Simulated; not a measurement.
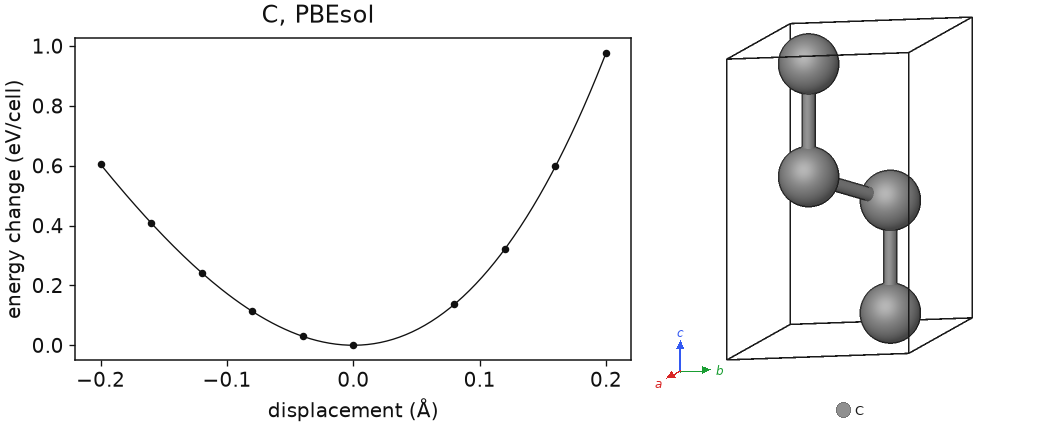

The picture above shows the energy change against displacement for C, space group P6_3/mmc (No. 194). The cell is drawn beside the plot.

Structure:
```
CELL_PARAMETERS angstrom
2.49881 0.00000 0.00000
-1.24941 2.16404 0.00000
0.00000 0.00000 4.16084
ATOMIC_POSITIONS crystal
C 0.33333 0.66667 0.06280
C 0.66667 0.33333 0.56280
C 0.33333 0.66667 0.43720
C 0.66667 0.33333 0.93720
```

Calculation: one atom of a crystal moved along a line, all else fixed, by plane-wave density functional theory with PAW datasets, free energies less that of the undisturbed cell; scalar-relativistic. Level: PBEsol, no spin polarisation.

```json
{"setting": "wave cutoff", "value": "420 eV"}
{"setting": "k mesh", "value": "12×12×6"}
{"setting": "occupations", "value": "Gaussian"}
{"setting": "smearing width", "value": "0.05 eV"}
{"setting": "k shift", "value": "(0, 0, 0) (mesh steps)"}
{"setting": "start", "value": "relaxed"}
{"setting": "moved atom", "value": "1"}
{"setting": "direction", "value": "(-0.8143, -0.4701, -0.3406) (Cartesian unit vector)"}
```

Question: Does the undistorted structure sit at the bottom of the curve?

Answer: Yes: the energy rises on both sides of the starting structure, which is therefore a minimum along this path.

Question: What does the calculation give for the harmonic force constant k (E = k x²/2 near the start)?

Answer: 39 eV/Å².

The computed values:

```csv
displacement (Å),energy change (eV/cell)
-0.20,0.6043
-0.16,0.4088
-0.12,0.2424
-0.08,0.1134
-0.04,0.0298
0.00,0.0000
0.08,0.1368
0.12,0.3218
0.16,0.5979
0.20,0.9764
```

Timing: 10 of the runs behind this (PBEsol single point; inputs of 4 atoms) took 1.2 to 7.8 s of wall time each (median 5.6 s), on one thread of Intel Xeon Platinum 8259CL (Skylake/Cascade Lake). Launch command: `dft run input.yaml --threads 1 --pin off --max-ram 2560MiB --backend cpu --events-out ev --progress --plain --runs-dir out`. The hosts were shared, and the program was a development build.
